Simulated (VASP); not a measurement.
Electronic-structure run of Ge (part 1 of 2)

System: Ge (Fd-3m, 2 atoms in the cell).
Method: Kohn-Sham DFT of a periodic cell, r2SCAN, VASP PAW PBE potentials, recommended, no spin polarisation (VASP 6.6.1).

The structure derives from an entry of the Crystallography Open Database.

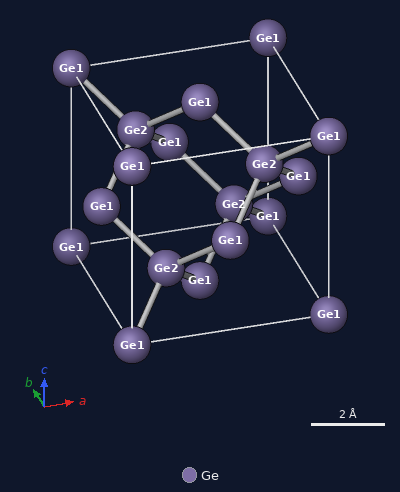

Figure 1. The structure as given in the input (ball-and-stick view of the cell 4 times as large as that of the calculation, set on its symmetry axes, seen at an oblique angle; atoms are numbered from 1 in the order of the input). Near neighbours in the crystal (not all of them lie inside the picture): Ge has 4 Ge at 2.46 Å.

INCAR:
```
SYSTEM = Ge
PREC = Accurate
ENCUT = 520
EDIFF = 1E-6
ISMEAR = 0
SIGMA = 0.03
LREAL = .FALSE.
LASPH = .TRUE.
NELM = 80
ALGO = Normal
ISIF = 2
LWAVE = .FALSE.
LCHARG = .FALSE.
METAGGA = R2SCAN
LMIXTAU = .TRUE.
```

KPOINTS:
```
regular mesh
0
G
  10 10 10
  0 0 0
```

KPOINTS_OPT:
```
explicit points
252
Reciprocal
 0.0000000000  0.0000000000  0.0000000000 1
 0.0357142857  0.0000000000  0.0357142857 1
 0.0714285714  0.0000000000  0.0714285714 1
 0.1071428571  0.0000000000  0.1071428571 1
 0.1428571429  0.0000000000  0.1428571429 1
 0.1785714286  0.0000000000  0.1785714286 1
 0.2142857143  0.0000000000  0.2142857143 1
 0.2500000000  0.0000000000  0.2500000000 1
 0.2857142857  0.0000000000  0.2857142857 1
 0.3214285714  0.0000000000  0.3214285714 1
 0.3571428571  0.0000000000  0.3571428571 1
 0.3928571429  0.0000000000  0.3928571429 1
 0.4285714286  0.0000000000  0.4285714286 1
 0.4642857143  0.0000000000  0.4642857143 1
 0.5000000000  0.0000000000  0.5000000000 1
 0.5000000000  0.0000000000  0.5000000000 1
 0.5000000000  0.0178571429  0.5178571429 1
 0.5000000000  0.0357142857  0.5357142857 1
 0.5000000000  0.0535714286  0.5535714286 1
 0.5000000000  0.0714285714  0.5714285714 1
 0.5000000000  0.0892857143  0.5892857143 1
 0.5000000000  0.1071428571  0.6071428571 1
 0.5000000000  0.1250000000  0.6250000000 1
 0.5000000000  0.1428571429  0.6428571429 1
 0.5000000000  0.1607142857  0.6607142857 1
 0.5000000000  0.1785714286  0.6785714286 1
 0.5000000000  0.1964285714  0.6964285714 1
 0.5000000000  0.2142857143  0.7142857143 1
 0.5000000000  0.2321428571  0.7321428571 1
 0.5000000000  0.2500000000  0.7500000000 1
 0.5000000000  0.2500000000  0.7500000000 1
 0.4910714286  0.2589285714  0.7500000000 1
 0.4821428571  0.2678571429  0.7500000000 1
 0.4732142857  0.2767857143  0.7500000000 1
 0.4642857143  0.2857142857  0.7500000000 1
 0.4553571429  0.2946428571  0.7500000000 1
 0.4464285714  0.3035714286  0.7500000000 1
 0.4375000000  0.3125000000  0.7500000000 1
 0.4285714286  0.3214285714  0.7500000000 1
 0.4196428571  0.3303571429  0.7500000000 1
 0.4107142857  0.3392857143  0.7500000000 1
 0.4017857143  0.3482142857  0.7500000000 1
 0.3928571429  0.3571428571  0.7500000000 1
 0.3839285714  0.3660714286  0.7500000000 1
 0.3750000000  0.3750000000  0.7500000000 1
 0.3750000000  0.3750000000  0.7500000000 1
 0.3482142857  0.3482142857  0.6964285714 1
 0.3214285714  0.3214285714  0.6428571429 1
 0.2946428571  0.2946428571  0.5892857143 1
 0.2678571429  0.2678571429  0.5357142857 1
 0.2410714286  0.2410714286  0.4821428571 1
 0.2142857143  0.2142857143  0.4285714286 1
 0.1875000000  0.1875000000  0.3750000000 1
 0.1607142857  0.1607142857  0.3214285714 1
 0.1339285714  0.1339285714  0.2678571429 1
 0.1071428571  0.1071428571  0.2142857143 1
 0.0803571429  0.0803571429  0.1607142857 1
 0.0535714286  0.0535714286  0.1071428571 1
 0.0267857143  0.0267857143  0.0535714286 1
 0.0000000000  0.0000000000  0.0000000000 1
 0.0000000000  0.0000000000  0.0000000000 1
 0.0357142857  0.0357142857  0.0357142857 1
 0.0714285714  0.0714285714  0.0714285714 1
 0.1071428571  0.1071428571  0.1071428571 1
 0.1428571429  0.1428571429  0.1428571429 1
 0.1785714286  0.1785714286  0.1785714286 1
 0.2142857143  0.2142857143  0.2142857143 1
 0.2500000000  0.2500000000  0.2500000000 1
 0.2857142857  0.2857142857  0.2857142857 1
 0.3214285714  0.3214285714  0.3214285714 1
 0.3571428571  0.3571428571  0.3571428571 1
 0.3928571429  0.3928571429  0.3928571429 1
 0.4285714286  0.4285714286  0.4285714286 1
 0.4642857143  0.4642857143  0.4642857143 1
 0.5000000000  0.5000000000  0.5000000000 1
 0.5000000000  0.5000000000  0.5000000000 1
 0.5089285714  0.4821428571  0.5089285714 1
 0.5178571429  0.4642857143  0.5178571429 1
 0.5267857143  0.4464285714  0.5267857143 1
 0.5357142857  0.4285714286  0.5357142857 1
 0.5446428571  0.4107142857  0.5446428571 1
 0.5535714286  0.3928571429  0.5535714286 1
 0.5625000000  0.3750000000  0.5625000000 1
 0.5714285714  0.3571428571  0.5714285714 1
 0.5803571429  0.3392857143  0.5803571429 1
 0.5892857143  0.3214285714  0.5892857143 1
 0.5982142857  0.3035714286  0.5982142857 1
 0.6071428571  0.2857142857  0.6071428571 1
 0.6160714286  0.2678571429  0.6160714286 1
 0.6250000000  0.2500000000  0.6250000000 1
 0.6250000000  0.2500000000  0.6250000000 1
 0.6160714286  0.2500000000  0.6339285714 1
 0.6071428571  0.2500000000  0.6428571429 1
 0.5982142857  0.2500000000  0.6517857143 1
 0.5892857143  0.2500000000  0.6607142857 1
 0.5803571429  0.2500000000  0.6696428571 1
 0.5714285714  0.2500000000  0.6785714286 1
 0.5625000000  0.2500000000  0.6875000000 1
 0.5535714286  0.2500000000  0.6964285714 1
 0.5446428571  0.2500000000  0.7053571429 1
 0.5357142857  0.2500000000  0.7142857143 1
 0.5267857143  0.2500000000  0.7232142857 1
 0.5178571429  0.2500000000  0.7321428571 1
 0.5089285714  0.2500000000  0.7410714286 1
 0.5000000000  0.2500000000  0.7500000000 1
 0.5000000000  0.2500000000  0.7500000000 1
 0.5000000000  0.2678571429  0.7321428571 1
 0.5000000000  0.2857142857  0.7142857143 1
 0.5000000000  0.3035714286  0.6964285714 1
 0.5000000000  0.3214285714  0.6785714286 1
 0.5000000000  0.3392857143  0.6607142857 1
 0.5000000000  0.3571428571  0.6428571429 1
 0.5000000000  0.3750000000  0.6250000000 1
 0.5000000000  0.3928571429  0.6071428571 1
 0.5000000000  0.4107142857  0.5892857143 1
 0.5000000000  0.4285714286  0.5714285714 1
 0.5000000000  0.4464285714  0.5535714286 1
 0.5000000000  0.4642857143  0.5357142857 1
 0.5000000000  0.4821428571  0.5178571429 1
 0.5000000000  0.5000000000  0.5000000000 1
 0.5000000000  0.5000000000  0.5000000000 1
 0.4910714286  0.4910714286  0.5178571429 1
 0.4821428571  0.4821428571  0.5357142857 1
 0.4732142857  0.4732142857  0.5535714286 1
 0.4642857143  0.4642857143  0.5714285714 1
 0.4553571429  0.4553571429  0.5892857143 1
 0.4464285714  0.4464285714  0.6071428571 1
 0.4375000000  0.4375000000  0.6250000000 1
 0.4285714286  0.4285714286  0.6428571429 1
 0.4196428571  0.4196428571  0.6607142857 1
 0.4107142857  0.4107142857  0.6785714286 1
 0.4017857143  0.4017857143  0.6964285714 1
 0.3928571429  0.3928571429  0.7142857143 1
 0.3839285714  0.3839285714  0.7321428571 1
 0.3750000000  0.3750000000  0.7500000000 1
 0.6250000000  0.2500000000  0.6250000000 1
 0.6160714286  0.2321428571  0.6160714286 1
 0.6071428571  0.2142857143  0.6071428571 1
 0.5982142857  0.1964285714  0.5982142857 1
 0.5892857143  0.1785714286  0.5892857143 1
 0.5803571429  0.1607142857  0.5803571429 1
 0.5714285714  0.1428571429  0.5714285714 1
 0.5625000000  0.1250000000  0.5625000000 1
 0.5535714286  0.1071428571  0.5535714286 1
 0.5446428571  0.0892857143  0.5446428571 1
 0.5357142857  0.0714285714  0.5357142857 1
 0.5267857143  0.0535714286  0.5267857143 1
 0.5178571429  0.0357142857  0.5178571429 1
 0.5089285714  0.0178571429  0.5089285714 1
 0.5000000000  0.0000000000  0.5000000000 1
 0.0000000000  0.0000000000  0.0000000000 1
 0.0000000000  0.0054028200  0.0054028200 1
 0.0000000000 -0.0054028200 -0.0054028200 1
 0.0000000000  0.0157582300  0.0157582300 1
 0.0000000000 -0.0157582300 -0.0157582300 1
 0.0038203700  0.0038203700  0.0076407400 1
-0.0038203700 -0.0038203700 -0.0076407400 1
 0.0111427500  0.0111427500  0.0222855000 1
-0.0111427500 -0.0111427500 -0.0222855000 1
 0.0062386400  0.0062386400  0.0062386400 1
-0.0062386400 -0.0062386400 -0.0062386400 1
 0.0181960300  0.0181960300  0.0181960300 1
-0.0181960300 -0.0181960300 -0.0181960300 1
-0.0038203700  0.0038203700 -0.0000000000 1
 0.0038203700 -0.0038203700  0.0000000000 1
-0.0111427500  0.0111427500  0.0000000000 1
 0.0111427500 -0.0111427500 -0.0000000000 1
 0.3750000000  0.3750000000  0.7500000000 1
 0.3750000000  0.3804028200  0.7554028200 1
 0.3750000000  0.3695971800  0.7445971800 1
 0.3750000000  0.3907582300  0.7657582300 1
 0.3750000000  0.3592417700  0.7342417700 1
 0.3788203700  0.3788203700  0.7576407400 1
 0.3711796300  0.3711796300  0.7423592600 1
 0.3861427500  0.3861427500  0.7722855000 1
 0.3638572500  0.3638572500  0.7277145000 1
 0.3812386400  0.3812386400  0.7562386400 1
 0.3687613600  0.3687613600  0.7437613600 1
 0.3931960300  0.3931960300  0.7681960300 1
 0.3568039700  0.3568039700  0.7318039700 1
 0.3711796300  0.3788203700  0.7500000000 1
 0.3788203700  0.3711796300  0.7500000000 1
 0.3638572500  0.3861427500  0.7500000000 1
 0.3861427500  0.3638572500  0.7500000000 1
 0.5000000000  0.5000000000  0.5000000000 1
 0.5000000000  0.5054028200  0.5054028200 1
 0.5000000000  0.4945971800  0.4945971800 1
 0.5000000000  0.5157582300  0.5157582300 1
 0.5000000000  0.4842417700  0.4842417700 1
 0.5038203700  0.5038203700  0.5076407400 1
 0.4961796300  0.4961796300  0.4923592600 1
 0.5111427500  0.5111427500  0.5222855000 1
 0.4888572500  0.4888572500  0.4777145000 1
 0.5062386400  0.5062386400  0.5062386400 1
 0.4937613600  0.4937613600  0.4937613600 1
 0.5181960300  0.5181960300  0.5181960300 1
 0.4818039700  0.4818039700  0.4818039700 1
 0.4961796300  0.5038203700  0.5000000000 1
 0.5038203700  0.4961796300  0.5000000000 1
 0.4888572500  0.5111427500  0.5000000000 1
 0.5111427500  0.4888572500  0.5000000000 1
 0.6250000000  0.2500000000  0.6250000000 1
 0.6250000000  0.2554028200  0.6304028200 1
 0.6250000000  0.2445971800  0.6195971800 1
 0.6250000000  0.2657582300  0.6407582300 1
 0.6250000000  0.2342417700  0.6092417700 1
 0.6288203700  0.2538203700  0.6326407400 1
 0.6211796300  0.2461796300  0.6173592600 1
 0.6361427500  0.2611427500  0.6472855000 1
 0.6138572500  0.2388572500  0.6027145000 1
 0.6312386400  0.2562386400  0.6312386400 1
 0.6187613600  0.2437613600  0.6187613600 1
 0.6431960300  0.2681960300  0.6431960300 1
 0.6068039700  0.2318039700  0.6068039700 1
 0.6211796300  0.2538203700  0.6250000000 1
 0.6288203700  0.2461796300  0.6250000000 1
 0.6138572500  0.2611427500  0.6250000000 1
 0.6361427500  0.2388572500  0.6250000000 1
 0.5000000000  0.2500000000  0.7500000000 1
 0.5000000000  0.2554028200  0.7554028200 1
 0.5000000000  0.2445971800  0.7445971800 1
 0.5000000000  0.2657582300  0.7657582300 1
 0.5000000000  0.2342417700  0.7342417700 1
 0.5038203700  0.2538203700  0.7576407400 1
 0.4961796300  0.2461796300  0.7423592600 1
 0.5111427500  0.2611427500  0.7722855000 1
 0.4888572500  0.2388572500  0.7277145000 1
 0.5062386400  0.2562386400  0.7562386400 1
 0.4937613600  0.2437613600  0.7437613600 1
 0.5181960300  0.2681960300  0.7681960300 1
 0.4818039700  0.2318039700  0.7318039700 1
 0.4961796300  0.2538203700  0.7500000000 1
 0.5038203700  0.2461796300  0.7500000000 1
 0.4888572500  0.2611427500  0.7500000000 1
 0.5111427500  0.2388572500  0.7500000000 1
 0.5000000000  0.0000000000  0.5000000000 1
 0.5000000000  0.0054028200  0.5054028200 1
 0.5000000000 -0.0054028200  0.4945971800 1
 0.5000000000  0.0157582300  0.5157582300 1
 0.5000000000 -0.0157582300  0.4842417700 1
 0.5038203700  0.0038203700  0.5076407400 1
 0.4961796300 -0.0038203700  0.4923592600 1
 0.5111427500  0.0111427500  0.5222855000 1
 0.4888572500 -0.0111427500  0.4777145000 1
 0.5062386400  0.0062386400  0.5062386400 1
 0.4937613600 -0.0062386400  0.4937613600 1
 0.5181960300  0.0181960300  0.5181960300 1
 0.4818039700 -0.0181960300  0.4818039700 1
 0.4961796300  0.0038203700  0.5000000000 1
 0.5038203700 -0.0038203700  0.5000000000 1
 0.4888572500  0.0111427500  0.5000000000 1
 0.5111427500 -0.0111427500  0.5000000000 1
```

POSCAR:
```
Ge                                      
1.0
    0.0000000000      2.8370028123      2.8370028123
    2.8370028123      0.0000000000      2.8370028123
    2.8370028123      2.8370028123      0.0000000000
  Ge            
     2
Direct
     0.0000000000000000    0.0000000000000000    0.0000000000000000
     0.2500000000000000    0.2500000000000000    0.2500000000000000
```

Launch command:
```bash
cat potpaw_PBE.64/Ge_d/POTCAR > POTCAR
mpirun -np 1 vasp_std > vasp.out
```

OSZICAR:
```
N       E                     dE             d eps       ncg     rms          rms(c)
DAV:   1     0.144315587834E+03    0.14432E+03   -0.15706E+04  1730   0.432E+03
DAV:   2    -0.923858752364E+01   -0.15355E+03   -0.15143E+03  1692   0.549E+02
DAV:   3    -0.297801775391E+02   -0.20542E+02   -0.20288E+02  1840   0.150E+02
DAV:   4    -0.304260564698E+02   -0.64588E+00   -0.64399E+00  1986   0.304E+01
DAV:   5    -0.304370576998E+02   -0.11001E-01   -0.10999E-01  1928   0.407E+00    0.332E+00
DAV:   6    -0.277476541119E+02    0.26894E+01   -0.38210E-01  2050   0.120E+01    0.193E+00
DAV:   7    -0.279905522280E+02   -0.24290E+00   -0.38719E-01  2146   0.943E+00    0.345E-01
DAV:   8    -0.277477546535E+02    0.24280E+00   -0.13129E-01  1880   0.541E+00    0.124E-01
DAV:   9    -0.277404862841E+02    0.72684E-02   -0.63264E-03  1720   0.914E-01    0.107E-01
DAV:  10    -0.276885483827E+02    0.51938E-01   -0.31131E-02  1716   0.215E+00    0.670E-02
[... 55 further cycles ...]
DAV:   9    -0.199377107449E+05   -0.90995E-06     1018
       N       E                     dE             ncg
DAV:   1     0.265840767466E+05   -0.21978E+05      624
DAV:   2     0.239983031209E+05   -0.25858E+04      628
DAV:   3     0.236744168703E+05   -0.32389E+03      652
DAV:   4     0.236649278877E+05   -0.94890E+01      678
DAV:   5     0.236647424923E+05   -0.18540E+00      678
DAV:   6     0.236647363144E+05   -0.61780E-02      674
DAV:   7     0.236647360079E+05   -0.30645E-03      724
DAV:   8     0.236647359944E+05   -0.13549E-04      628
DAV:   9     0.236647359937E+05   -0.67101E-06      406
```

Parts of OUTCAR:
```
SYSTEM = Ge
   PREC = Accurate
   ENCUT = 520
   EDIFF = 1E-6
   ISMEAR = 0
   LREAL = .FALSE.
   LASPH = .TRUE.
   NELM = 80
   ISIF = 2
   METAGGA = R2SCAN

 ion  position               nearest neighbor table
   1  0.000  0.000  0.000-   2 2.46   2 2.46   2 2.46   2 2.46
   2  0.250  0.250  0.250-   1 2.46   1 2.46   1 2.46   1 2.46

  LATTYP: Found a face centered cubic cell.
 ALAT       =     5.6740056246

  Lattice vectors:

 A1 = (   0.0000000000,   2.8370028123,   2.8370028123)
 A2 = (   2.8370028123,   0.0000000000,   2.8370028123)
 A3 = (   2.8370028123,   2.8370028123,   0.0000000000)

Analysis of symmetry for initial positions (statically):
=====================================================================
 Subroutine PRICEL returns:
 Original cell was already a primitive cell.

 Routine SETGRP: Setting up the symmetry group for a
 face centered cubic supercell.

 Subroutine GETGRP returns: Found 48 space group operations
 (whereof 24 operations were pure point group operations)
 out of a pool of 48 trial point group operations.

The static configuration has the point symmetry T_d .
 The point group associated with its full space group is O_h .

Analysis of symmetry for dynamics (positions and initial velocities):
=====================================================================
 Subroutine PRICEL returns:
 Original cell was already a primitive cell.

 Routine SETGRP: Setting up the symmetry group for a
 face centered cubic supercell.

 Subroutine GETGRP returns: Found 48 space group operations
 (whereof 24 operations were pure point group operations)
 out of a pool of 48 trial point group operations.

The dynamic configuration has the point symmetry T_d .
 The point group associated with its full space group is O_h .

 Subroutine INISYM returns: Found 48 space group operations
 (whereof 24 operations are pure point group operations),
 and found     1 'primitive' translations

----------------------------------------------------------------------------------------

                                     Primitive cell

  volume of cell :      45.6677
```

The r2SCAN band structure behind this (2 atoms in its input) took 4.7 min of wall time on one MPI rank of Intel Xeon 6975P-C (Granite Rapids). The host was shared, so the time is rough.
